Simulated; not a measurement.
Geometry relaxation, with input and output: Mo₄S₉ (part 4 of 4)

Continued. System: Mo₄S₉ (slab, 26 atoms in the cell). Method: DFT PBEsol, scalar-relativistic, plane waves, PAW, no spin polarisation; cutoff 420 eV, 11×3×1 k-mesh, Gaussian smearing of 0.1 eV. The structure derives from an entry of the Crystallography Open Database. It belongs to a series of runs on one base structure; here: (0 2 1) slab, atoms relaxed.

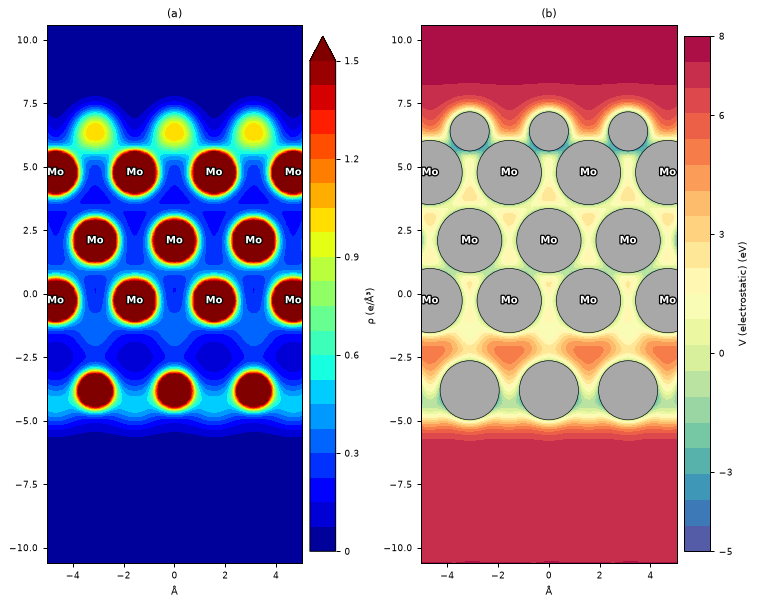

Figure 1. (a) valence electron density; (b) electrostatic potential (local pseudopotential plus Hartree) felt by an electron on the (010) plane of the calculation cell, a cut from vacuum to vacuum. Grey discs, where drawn, cover atomic cores. The section cuts through Mo sites. Mo–Mo (2.83 Å): ρ at the midpoint is about 0.35 e/Å³. The density dies away to nearly zero in the vacuum. In a PAW calculation such maps are meaningful between the atoms, not at the nuclei.

Run time: the PBEsol relaxation behind this (26 atoms in its input) took 19 min on 4 threads of AMD EPYC 7R43 (Zen 3), with a peak memory of 3.9 GiB. The host was shared, and the program was a development build.
